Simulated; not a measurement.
The coordinates of a crystal:

```
CELL_PARAMETERS angstrom
5.54423 0.00000 0.00000
0.00000 5.54423 0.00000
0.00000 0.00000 5.54423
ATOMIC_POSITIONS crystal
Si 0.00000 0.00000 0.00000
Ge 0.25000 0.25000 0.25000
Si 0.00000 0.50000 0.50000
Ge 0.25000 0.75000 0.75000
Si 0.50000 0.00000 0.50000
Ge 0.75000 0.25000 0.75000
Si 0.50000 0.50000 0.00000
Ge 0.75000 0.75000 0.25000
```

**Say what kind of structure these coordinates give.**

The stoichiometry is SiGe. It is face-centred cubic, space group F-43m (No. 216). It belongs to the family called zinc blende (sphalerite type). The cell comprises 4 formula units: 4 Si, 4 Ge. The Si atoms are each bonded to four Ge in a tetrahedral arrangement at 2.40 Å. The Ge atoms are each bonded to four Si in a tetrahedral arrangement at 2.40 Å. The bonds build a three-dimensional framework.

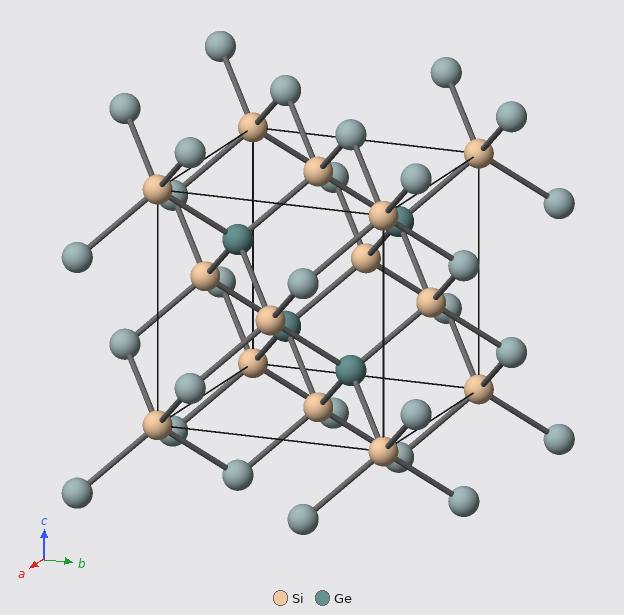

Crystal structure, ball-and-stick style, seen slightly off an axis. The conventional unit cell is drawn as a box. Bonded neighbours in the next cells are drawn too, in fainter colours. Colours: silicon light orange, germanium teal.

The structure was taken from a structure listed in the Materials Project. This is the structure after a relaxation with the program, DFT PBE+D3(BJ), scalar-relativistic, plane waves, PAW.

Run time: the PBE+D3(BJ) cell relaxation behind this (2 atoms in its input) took 4.7 s of wall time on one thread of AMD EPYC 7B13 (Zen 3), with a peak memory of 0.38 GiB. Launch command: `dft run input.yaml --threads 1 --pin off --max-ram 2048MiB --backend cpu --events-out ev --progress --plain --runs-dir out`. The host was shared, and the program was a development build.
